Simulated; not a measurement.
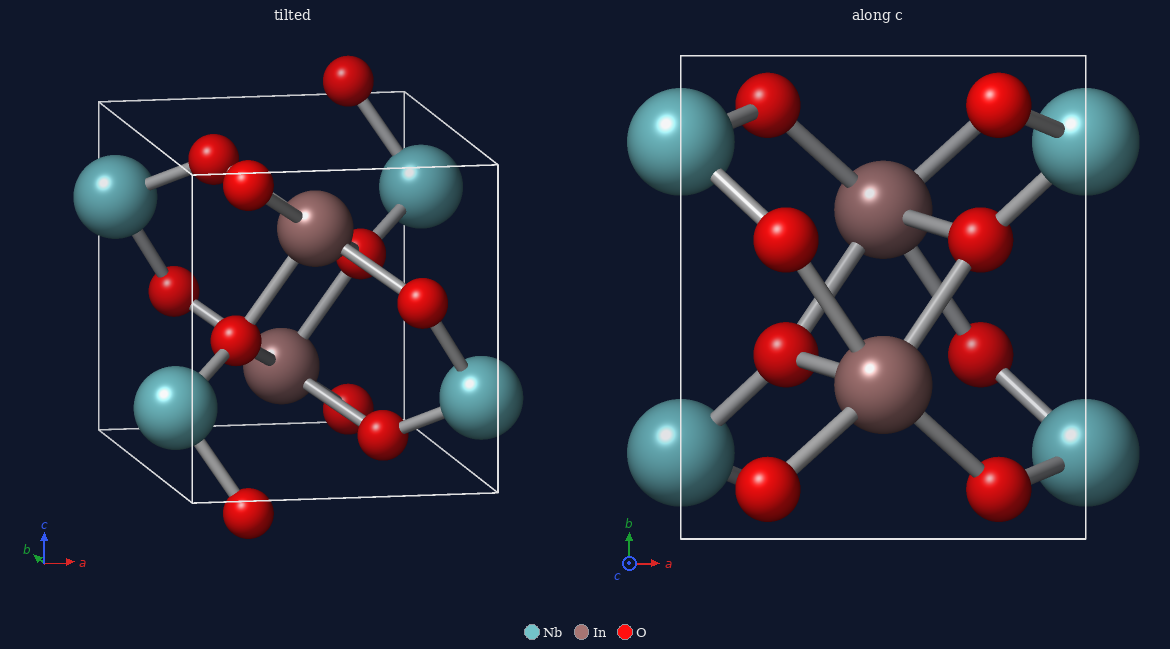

An orthographic ball-and-stick view of the structure, slightly off an axis and along the c axis. The frame is the conventional unit cell; atoms at its boundary are shown with their periodic copies.

NbInO4, space group P2/c (No. 13), a = 4.858 Å, b = 5.797 Å, c = 5.153 Å, α = 90.00°, β = 91.02°, γ = 90.00°. The model was built from a structure listed in the Materials Project. Earlier steps of the study may have refined or changed the cell and positions. It was run through an electronic-structure code as a DFT input.

This one geometry was computed with an electronic-structure code (DFT, plane waves, PAW) at five levels of theory: PBE, PBE with spin-orbit coupling, r2SCAN, HSE06 and PBE0. It was relaxed beforehand with r2SCAN.

### Which level gives the highest pressure at this volume, and what does that say about its equilibrium volume?

Highest: PBE (5.4 GPa) and PBE with spin-orbit coupling (5.4 GPa), which points to the largest equilibrium volume. Lowest, with the smallest volume: HSE06 (-2.4 GPa) and PBE0 (-2.4 GPa). Levels within 0.5 GPa of each other can't be told apart.

### How does the band gap change with the level of theory?

PBE with spin-orbit coupling: a gap of 3.27 eV, indirect; PBE: a gap of 3.29 eV, indirect; r2SCAN: a gap of 3.77 eV, indirect; HSE06: a gap of 4.81 eV, indirect; PBE0: a gap of 5.57 eV, indirect.

### Collect the results in a table.

| level | cutoff (eV) | k-mesh of the run's cell | gap (eV) | pressure (GPa) |
| --- | --- | --- | --- | --- |
| PBE | 420 | 6×4×6 | 3.29 | 5.4 |
| PBE with spin-orbit coupling | 420 | 6×4×6 | 3.27 | 5.4 |
| r2SCAN | 500 | 6×4×6 | 3.77 | 0.0 |
| HSE06 | 420 | 4×4×4 | 4.81 | -2.4 |
| PBE0 | 420 | 4×4×4 | 5.57 | -2.4 |

Gaps are taken on the k-mesh, the band path or extra points of each run.

Cost: 5 timed runs behind this (inputs of 12 atoms) needed 3.4 s to 1.7 min of wall time each (median 22 s), on one NVIDIA H100 GPU, with 2 threads of AMD EPYC 7R13 (Zen 3). Of these: r2SCAN single point, 3.4 s; PBE band structure, 13 s; HSE06 single point, 83 s; PBE0 single point, 1.7 min. Each time covers all that its run computed. The hosts were shared, so the times are rough. The program was a development build.
